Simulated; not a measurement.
Given this structure:

```
Ca
1.0
     3.98000    0.00000    0.00000
    -1.99000    3.44678    0.00000
     0.00000    0.00000    6.78080
Ca
2
Direct
  0.33333 0.66667 0.25000
  0.66667 0.33333 0.75000
```

**What crystal do these data define?**

The element is calcium. Space group: P6_3/mmc (No. 194). Lattice: primitive hexagonal. Its structure type: hexagonal close-packed (Mg type). The cell holds two atoms. The Ca atoms are each bonded to twelve Ca in an anticuboctahedral arrangement at 3.98 to 4.10 Å. The bonds build a three-dimensional framework.

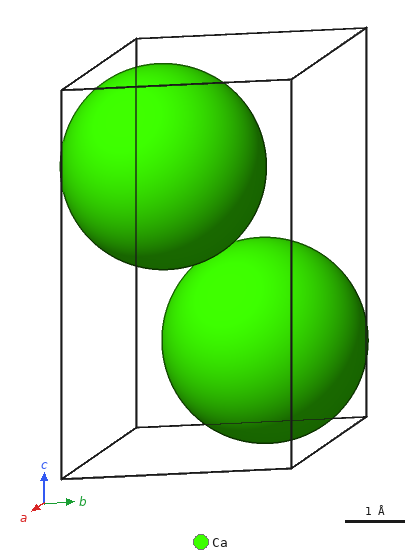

A space-filling rendering, viewed slightly off an axis. The conventional unit cell is outlined; an atom on or near a face, edge or corner is repeated at each equivalent position. Colours: calcium green.

The initial geometry was a measured structure from the Crystallography Open Database. The cell was then strained or its atoms displaced on purpose. It was the input of a calculation with the program.

The r2SCAN single point behind this (2 atoms in its input) took 19 s on one thread of Arm Neoverse V2, with a peak memory of 0.58 GiB. The host was shared with other jobs. The program was a development build.
